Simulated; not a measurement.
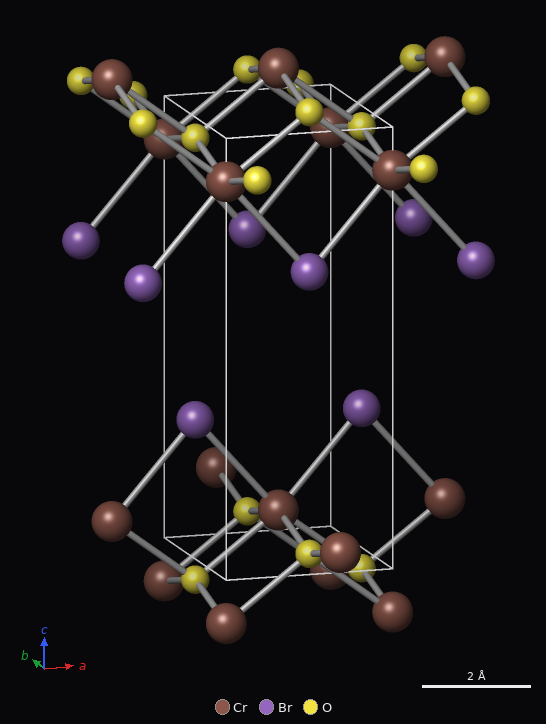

Figure: ball-and-stick view slightly off an axis. One conventional unit cell is outlined, and atoms on its boundary appear in each equivalent place. Bonded atoms from the next cells complete the picture. Cell: a = 3.25 Å, b = 3.83 Å, c = 8.44 Å, α = 90.00°, β = 90.00°, γ = 90.00°.

The cell started as a structure as deposited in the Crystallography Open Database. Earlier steps of the study, as a rule a relaxation of our own, may have changed the cell and positions, so they can lie some per cent off the listed ones. An electronic-structure calculation with the program was run on it.

Question: Describe the arrangement of the atoms.

Answer: The solid is CrBrO. The symmetry is that of Pmmn (No. 59), on a primitive orthorhombic lattice. Cell content 2 Cr, 2 Br, 2 O; Z = 2. Around each Cr lie four O and two Br (about 2.0 Å to O, 2.5 Å to Br). Each Br has two Cr in a bent arrangement at about 2.5 Å. O is linked to four Cr at about 2.0 Å. Some metal-metal contacts may not be counted. The contacts within bonding distance build CrBrO layers parallel to (001).

Computational set-up: unnamed code, DFT PBEsol, scalar-relativistic, plane waves, PAW, a plane-wave cutoff of 420 eV, Brillouin-zone sampling on a 12×10×4 mesh, Gaussian smearing of 0.02 eV, collinear spins.

Question: Which atoms carry magnetic moments in this run, and how do they order?

Answer: The state reached is ferromagnetic. Sizes: Cr 2.4 μB; net moment 6.0 μB in the run's cell of 6 atoms.

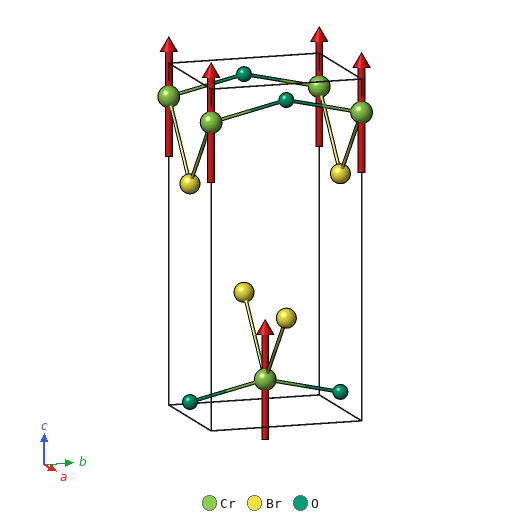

Site moments above 0.25 μB as arrows, small induced ones on non-metal atoms left out (red along the largest or up, blue against, purple across). The run's cell of 6 atoms is drawn.

Question: What does the calculation say: metal or gapped?

Answer: A semiconductor at this level, with a gap of 0.37 eV, indirect.

Question: How are the electrons shared out in a Bader analysis?

Answer: Cr +1.59 e; Br -0.45 e; O -1.14 e.

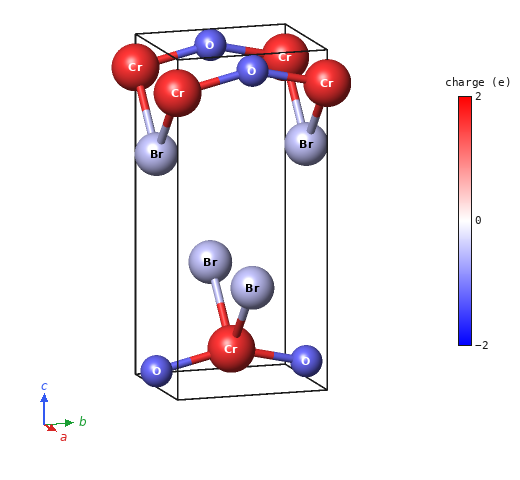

The atoms coloured by those charges. The run's cell of 6 atoms is drawn.

Question: Do the forces and the stress vanish for this geometry?

Answer: Yes. All forces vanish to within 0.01 eV/Å. The pressure is 0.0 GPa, close to zero.

Cost: the run behind this (6 atoms in its input, 3 SCF iterations) took 5.4 min (wall time) on one thread of Arm Neoverse V1, with a peak memory of 1.3 GiB. The command was `dft run input.yaml --threads 1 --pin off --max-ram 2560MiB --backend cpu --events-out ev --progress --plain --runs-dir out`. The host was shared, so the time is rough. The program was a development build.
